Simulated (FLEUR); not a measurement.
## A series of single points on MoS2

System: MoS2 (P-3m1, 3 atoms in the cell).
Method: Kohn-Sham DFT of a periodic cell, SCAN, all-electron, no spin polarisation (FLEUR MaX-R8.1 (later development tree)).

The 5 runs differ only in the geometry, by an even scaling of the cell at fixed fractional positions. The structure derives from a Materials Project entry.

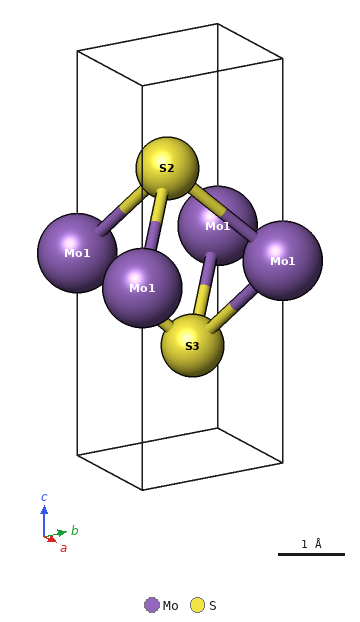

Figure 1. The structure of run 3 (ball-and-stick view of the cell of the calculation, seen slightly off an axis; atoms are numbered from 1 in the order of the input).

## Input of run 3
```
<?xml version="1.0" encoding="UTF-8" standalone="no"?>
<fleurInput fleurInputVersion="0.39">
   <comment>
      MoS2                                                                                                
   </comment>
   <calculationSetup>
      <cutoffs Kmax="5.57" Gmax="17.3" GmaxXC="17.3" numbands="0"/>
      <scfLoop itmax="60" minDistance="0.00001" maxIterBroyd="15" imix="Anderson" alpha="0.05" precondParam="0.0" spinf="2.0" sdNocoIR="T"/>
      <coreElectrons ctail="F" frcor="F" kcrel="0" coretail_lmax="0"/>
      <xcFunctional name="LibXC" relativisticCorrections="F">
         <LibXCName exchange="mgga_x_scan" correlation="mgga_c_scan"/>
         <AuxGGA exchange="117" correlation="130"/>
      </xcFunctional>
      <magnetism jspins="1"/>
      <soc l_soc="F" theta="0.0" phi="0.0" spav="F"/>
      <expertModes spex="0" secvar="F"/>
      <geometryOptimization l_f="F" forcealpha="1.0" forcemix="BFGS" epsdisp="0.00001" epsforce="0.00001"/>
      <ldaU l_linMix="F" mixParam="0.05" spinf="1.0"/>
   </calculationSetup>
   <cell>
      <bzIntegration valenceElectrons="26.0" mode="hist" fermiSmearingEnergy="0.00183747">
         <kPointListSelection listName="default-1"/>
         <!-- k-points included here -->
         <xi:include xmlns:xi="http://www.w3.org/2001/XInclude" href="kpts.xml"> </xi:include>
      </bzIntegration>
      <!-- symmetry operations included here -->
      <xi:include xmlns:xi="http://www.w3.org/2001/XInclude" href="sym.xml"> </xi:include>
      <bulkLattice scale="1.0000000000">
         <bravaisMatrix>
            <row-1>    6.0990240982762058     0.0000000000000000     0.0000000000000000</row-1>
            <row-2>   -3.0495120491381029     5.2819098072880326     0.0000000000000000</row-2>
            <row-3>    0.0000000000000000     0.0000000000000000    11.9288459326171079</row-3>
         </bravaisMatrix>
      </bulkLattice>
   </cell>
   <atomSpecies>
      <species name="Molybdenum (Mo)" element="Mo" atomicNumber="42">
         <mtSphere radius="2.35" gridPoints="801" logIncrement="0.016"/>
         <atomicCutoffs lmax="10" lnonsphr="8"/>
         <electronConfig flipSpins="F">
            <coreConfig>(1s1/2) (2s1/2) (2p1/2) (2p3/2) (3s1/2) (3p1/2) (3p3/2) (3d3/2) (3d5/2)</coreConfig>
            <valenceConfig>(4s1/2) (4p1/2) (4p3/2) (5s1/2) (4d3/2) (4d5/2)</valenceConfig>
            <stateOccupation state="(5s1/2)" spinUp="0.500000" spinDown="0.500000"/>
            <stateOccupation state="(4d3/2)" spinUp="1.000000" spinDown="1.000000"/>
            <stateOccupation state="(4d5/2)" spinUp="1.500000" spinDown="1.500000"/>
         </electronConfig>
         <energyParameters s="5" p="5" d="4" f="4"/>
         <lo type="SCLO" l="0" n="4" eDeriv="0"/>
         <lo type="SCLO" l="1" n="4" eDeriv="0"/>
         <lo type="SCLO" l="1" n="4" eDeriv="1"/>
         <lo type="SCLO" l="2" n="4" eDeriv="2"/>
         <lo type="SCLO" l="3" n="4" eDeriv="2"/>
      </species>
      <species name="Sulfur (S)" element="S" atomicNumber="16">
         <mtSphere radius="1.76" gridPoints="603" logIncrement="0.019"/>
         <atomicCutoffs lmax="8" lnonsphr="6"/>
         <electronConfig flipSpins="F">
            <coreConfig>(1s1/2) (2s1/2) (2p1/2) (2p3/2)</coreConfig>
            <valenceConfig>(3s1/2) (3p1/2) (3p3/2)</valenceConfig>
            <stateOccupation state="(3p1/2)" spinUp="0.666667" spinDown="0.666667"/>
            <stateOccupation state="(3p3/2)" spinUp="1.333333" spinDown="1.333333"/>
         </electronConfig>
         <energyParameters s="3" p="3" d="3" f="4"/>
         <lo type="SCLO" l="0" n="3" eDeriv="2"/>
         <lo type="SCLO" l="1" n="3" eDeriv="2"/>
         <lo type="SCLO" l="2" n="3" eDeriv="2"/>
         <lo type="SCLO" l="3" n="4" eDeriv="2"/>
      </species>
   </atomSpecies>
   <atomGroups>
      <atomGroup species="Molybdenum (Mo)">
         <relPos label="                   1">.0000000000 .0000000000 1.000/2.000</relPos>
         <force calculate="T" relaxXYZ="TTT"/>
      </atomGroup>
      <atomGroup species="Sulfur (S)">
         <relPos label="                   2">-1.000/3.000 1.000/3.000 -.2553193200</relPos>
         <relPos label="                   3">1.000/3.000 -1.000/3.000 .2553193200</relPos>
         <force calculate="T" relaxXYZ="TTT"/>
      </atomGroup>
   </atomGroups>
   <output dos="F" band="F" slice="F">
      <checks vchk="F" cdinf="F"/>
      <bandDOS minEnergy="-.5*Htr" maxEnergy="0.5*Htr" sigma="0.015" storeEVData="T"/>
      <vacuumDOS vacdos="F" integ="F" star="F" nstars="0" locx1="0.0" locy1="0.0" locx2="0.0" locy2="0.0" nstm="0" tworkf="0.0"/>
      <unfoldingBand unfoldBand="F" supercellX="1" supercellY="1" supercellZ="1"/>
      <plotting iplot="0" polar="F">
         <plot TwoD="T" vec1="  1.0  0.0  0.0" vec2="  0.0  1.0  0.0" vec3="  0.0  0.0  1.0" zero="  0.0  0.0  0.0" file="plot"/>
      </plotting>
      <chargeDensitySlicing numkpt="0" minEigenval="0.0" maxEigenval="0.0" nnne="0" pallst="F"/>
      <specialOutput eonly="F"/>
      <moessbauerParams electricFieldGradient="T" isomerShift="T" coreHyperfine="T" valenceHyperfine="T"/>
      <magneticCircularDichroism mcd="F" energyLo="-10.0" energyUp="0.0"/>
   </output>
  <!-- We include the file relax.xml here to enable relaxations (see documentation) -->
  <xi:include xmlns:xi="http://www.w3.org/2001/XInclude" href="relax.xml"> <xi:fallback/> </xi:include>
</fleurInput>
```

Command:
```bash
inpgen -f crystal.txt -profile fastHighL; fleur_MPI
```

Run 4 has the same physical settings and fractional positions; its lattice vectors (Å) are:
```
   3.269936    0.000000    0.000000
  -1.634968    2.831848    0.000000
   0.000000    0.000000    6.395542
```

## Results, with one run withheld

```csv
run,volume per atom (Å³),"free energy per atom, from the lowest run given (meV)"
1,17.843,26.47
2,18.222,9.99
3,18.982,0.00
4,19.741,?
5,20.120,31.75
```

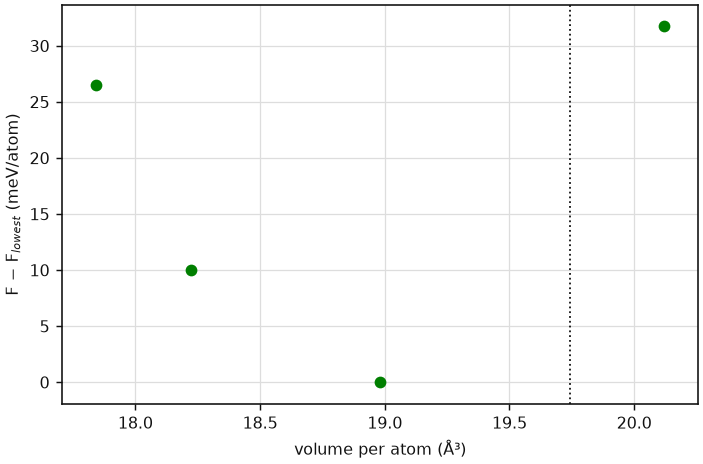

Figure 2. Free energy per atom of the runs given; the dotted line marks run 4.

Estimate the energy of run 4 from the others.

A quadratic polynomial in V^(−2/3) (the Birch–Murnaghan form), fitted to the 4 runs given, misses them by at most 0.04 meV per atom. With x = V^(−2/3) − 0.14164 Å⁻², it reads F = 0.0092873 + 1053.5 x + 9.2398e+05 x² (meV per atom). At run 4 it gives 15.73 meV per atom, and the run itself gives 15.82. The fit has its minimum at 18.873 Å³ per atom, where V d²F/dV² gives 139 GPa. Cell shape and fractional positions are held, so this is the stiffness under even scaling; the relaxed bulk modulus wasn't computed and can be far lower in a crystal of layers, chains or molecules like this one.

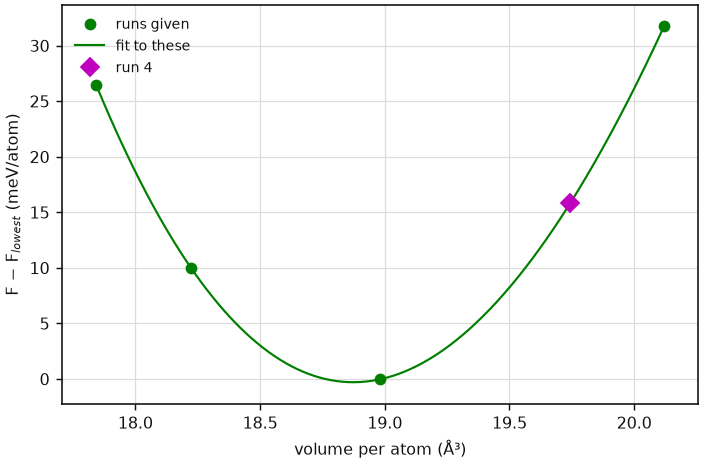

Figure 3. The fit and the withheld run.

## End of the output (run 4)
```
[...]
The functional 'Perdew, Burke & Ernzerhof' is a correlation functional, it belongs to the 'GGA' family and is defined in the reference(s):
[1] J. P. Perdew, K. Burke, and M. Ernzerhof.,  Phys. Rev. Lett. 77, 3865 (1996)
[2] J. P. Perdew, K. Burke, and M. Ernzerhof.,  Phys. Rev. Lett. 78, 1396 (1997)
 Using same functional for VXC and EXC

 Iteration:    19   Distance:       0.00012582 me/bohr^3
The functional 'Hammer, Hansen, and Norskov' is an exchange functional, it belongs to the 'GGA' family and is defined in the reference(s):
[1] B. Hammer, L. B. Hansen, and J. K. Nørskov.,  Phys. Rev. B 59, 7413 (1999)
The functional 'Perdew, Burke & Ernzerhof' is a correlation functional, it belongs to the 'GGA' family and is defined in the reference(s):
[1] J. P. Perdew, K. Burke, and M. Ernzerhof.,  Phys. Rev. Lett. 77, 3865 (1996)
[2] J. P. Perdew, K. Burke, and M. Ernzerhof.,  Phys. Rev. Lett. 78, 1396 (1997)
 Using same functional for VXC and EXC

 Iteration:    20   Distance:       0.00004353 me/bohr^3
The functional 'Hammer, Hansen, and Norskov' is an exchange functional, it belongs to the 'GGA' family and is defined in the reference(s):
[1] B. Hammer, L. B. Hansen, and J. K. Nørskov.,  Phys. Rev. B 59, 7413 (1999)
The functional 'Perdew, Burke & Ernzerhof' is a correlation functional, it belongs to the 'GGA' family and is defined in the reference(s):
[1] J. P. Perdew, K. Burke, and M. Ernzerhof.,  Phys. Rev. Lett. 77, 3865 (1996)
[2] J. P. Perdew, K. Burke, and M. Ernzerhof.,  Phys. Rev. Lett. 78, 1396 (1997)
 Using same functional for VXC and EXC

 Iteration:    21   Distance:       0.00001104 me/bohr^3
The functional 'Hammer, Hansen, and Norskov' is an exchange functional, it belongs to the 'GGA' family and is defined in the reference(s):
[1] B. Hammer, L. B. Hansen, and J. K. Nørskov.,  Phys. Rev. B 59, 7413 (1999)
The functional 'Perdew, Burke & Ernzerhof' is a correlation functional, it belongs to the 'GGA' family and is defined in the reference(s):
[1] J. P. Perdew, K. Burke, and M. Ernzerhof.,  Phys. Rev. Lett. 77, 3865 (1996)
[2] J. P. Perdew, K. Burke, and M. Ernzerhof.,  Phys. Rev. Lett. 78, 1396 (1997)
 Using same functional for VXC and EXC

 Iteration:    22   Distance:       0.00000846 me/bohr^3

 ********************************************************************
 Run finished successfully
 Stop message:
   all done
 ********************************************************************
```

Run times: 5 timed runs behind this (SCAN equation of state; inputs of 3 atoms) took 7.8 to 13 min of wall time each (median 9.2 min), on one thread of Arm Neoverse V1. The hosts were shared with other jobs.
